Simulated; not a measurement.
Read the following structure.

```xyz
40
Lattice="-5.5752 -3.2189 4.9190 5.5752 -3.2189 4.9190 0.0000 6.4377 4.9190" Properties=species:S:1:pos:R:3 pbc="T T T"
In    0.0000    0.0000    0.0000
In   -0.0020    3.2181    9.8385
In    2.7846   -1.6097    9.8370
In    2.7860    1.6104    4.9192
In   -0.0011    0.0002    3.1639
In   -0.0028   -3.2174    8.0825
In   -2.7895    1.6100    8.0805
In    2.7858    1.6098    8.0820
In   -0.0019    0.0009   10.5430
In   -0.0030    3.2187    5.6203
In    2.7862   -1.6104    5.6231
In   -2.7885   -1.6100    5.6254
In   -0.0004    0.0011    7.3798
In    5.5735    0.0005    7.3778
In    2.7851   -1.6096    2.4609
In    2.7860   -4.8275    7.3799
O    -1.9637   -0.1768   11.4202
O    -1.9641    3.0429    6.4984
O     0.8254   -1.7861    6.5015
O    -4.7497   -1.7873    6.5016
O     0.8264    1.7877   11.4189
O     0.8251    5.0049    6.4997
O     3.6133    0.1768    6.5003
O    -1.9618    0.1775    6.5017
O     1.1321   -1.6100   11.4177
O     1.1314    1.6104    6.4999
O     3.9203   -3.2189    6.5015
O    -1.6551   -3.2198    6.5027
O    -3.6148    3.3961    8.9605
O     1.9591    3.3957    8.9608
O    -0.8298    1.7866    4.0401
O    -0.8285   -1.4308    8.9610
O    -1.1345   -4.8286    8.9606
O    -1.1358   -1.6083    4.0430
O     1.6514    0.0014    8.9588
O    -3.9239   -0.0001    8.9583
O     4.7465    1.4334    8.9590
O    -0.8303    1.4321    8.9613
O     1.9573   -3.3974    8.9619
O     1.9592   -0.1771    4.0428
```

> Give a crystallographic description of this input.

Its composition is In$_{2}$O$_{3}$. Within 0.01 Å the space group is R-3c (No. 167), rhombohedral (trigonal R): corundum. The cell has 40 atoms, namely 16 In, 24 O. Each In atom has six O in a distorted octahedral arrangement at 2.15 to 2.29 Å around it. Each O has four In at 2.15 to 2.29 Å. The bonds build a three-dimensional framework.

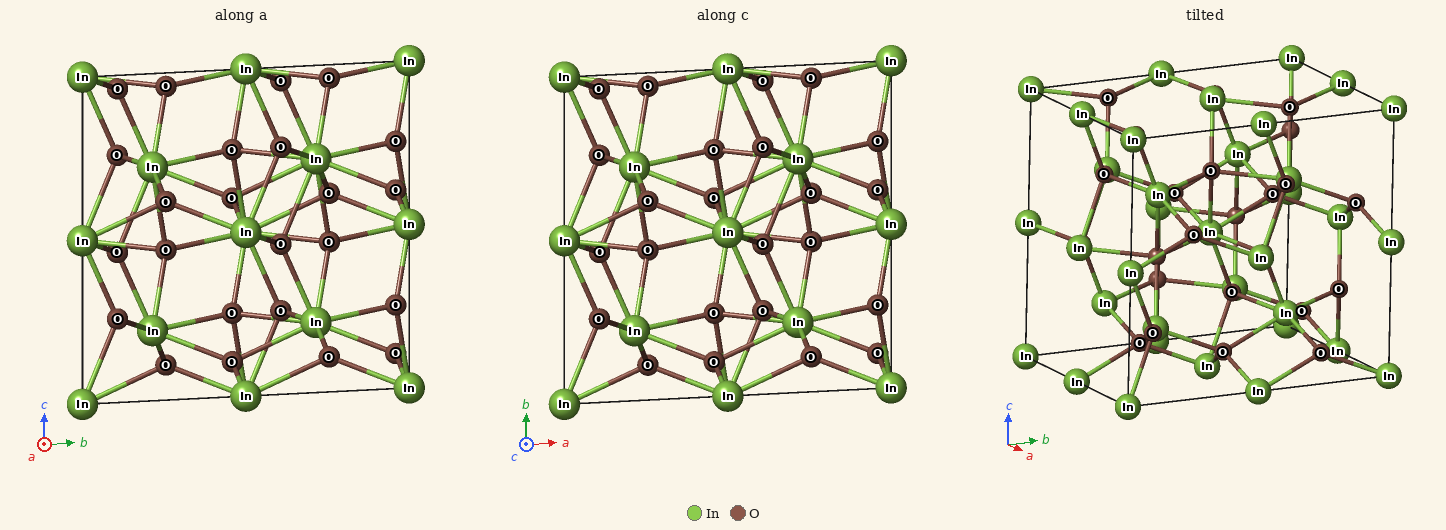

Structure drawing (ball-and-stick), viewed along the a axis, along the c axis and slightly off an axis. The unit cell is outlined; an atom on or near a face, edge or corner is repeated at each equivalent position.

The model was built from a structure listed in the Materials Project. The atoms were relaxed in a fixed cell with DFT PBE, scalar-relativistic, plane waves, PAW.

Time and hardware: the PBE relaxation behind this (40 atoms in its input) took 56 s on 8 threads of Arm Neoverse V1, with a peak memory of 2.4 GiB. Launch command: `dft run input.yaml --threads 8 --pin off --max-ram 16384MiB --backend cpu --events-out ev --progress --plain --runs-dir out`. The host was shared, so the time is rough. The program was a development build.
